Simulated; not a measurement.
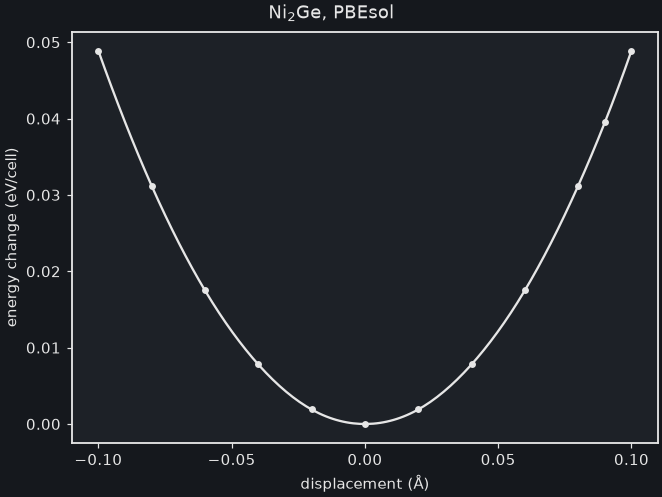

The picture above shows the energy change against displacement for Ni₂Ge, space group P6_3/mmc (No. 194).

The given structure:
```yaml
crystal:
  lattice:
    - [3.97196, 0.00000, 0.00000]
    - [-1.98598, 3.43982, 0.00000]
    - [0.00000, 0.00000, 5.01406]
  atoms:
    - { symbol: Ni, position: [0.66667, 0.33333, 0.25000] }
    - { symbol: Ni, position: [0.33333, 0.66667, 0.75000] }
    - { symbol: Ni, position: [0.00000, 0.00000, 0.00000] }
    - { symbol: Ni, position: [0.00000, 0.00000, 0.50000] }
    - { symbol: Ge, position: [0.66667, 0.33333, 0.75000] }
    - { symbol: Ge, position: [0.33333, 0.66667, 0.25000] }
```

Computed with an electronic-structure code: one atom of a crystal moved along a line, all else fixed, by plane-wave density functional theory with PAW datasets, free energies less that of the undisturbed cell, pressure positive in compression; scalar-relativistic. Level: PBEsol, no spin polarisation.

```
       setting                               value
   wave cutoff                              420 eV
        k mesh                            12×12×10
   occupations                            Gaussian
smearing width                             0.15 eV
       k shift              (0, 0, 0) (mesh steps)
         start                             relaxed
    moved atom                                   3
     direction  (0, 0, -1) (Cartesian unit vector)
```

The points at displacement −0.08, −0.04, 0.02, 0.06 and 0.1 follow from computed ones by symmetry.

From this curve and the settings, what does the calculation give for the force along the direction (sum over moved atoms) and pressure at the same points?

The force along the direction (sum over moved atoms) falls from 0.98 eV/Å at displacement −0.10 Å to −0.98 eV/Å at 0.10 Å, and changes sign near 0.00 Å. The pressure goes from 0.484 GPa at displacement −0.10 Å to 0.484 GPa at 0.10 Å, not monotonically, with a low of 0.044 GPa at 0.00 Å.

```
displacement (Å)  force along the direction (sum over moved atoms) (eV/Å)  pressure (GPa)
           -0.10                                                     0.98           0.484
           -0.08                                                     0.78           0.325
           -0.06                                                     0.59           0.202
           -0.04                                                     0.39           0.114
           -0.02                                                     0.19           0.061
            0.00                                                     0.00           0.044
            0.02                                                    -0.19           0.061
            0.04                                                    -0.39           0.114
            0.06                                                    -0.59           0.202
            0.08                                                    -0.78           0.325
            0.09                                                    -0.88           0.400
            0.10                                                    -0.98           0.484
```

Limits of the calculation: no spin polarisation, a magnetic state may lie lower.

Timing: 7 of the runs behind this (PBEsol single point; inputs of 6 atoms) took 27 to 63 s of wall time each (median 48 s), on one thread of Intel Xeon Platinum 8375C (Ice Lake). Launch command: `dft run input.yaml --threads 1 --pin off --max-ram 2560MiB --backend cpu --events-out ev --progress --plain --runs-dir out`. The hosts were shared with other jobs. The program was a development build.
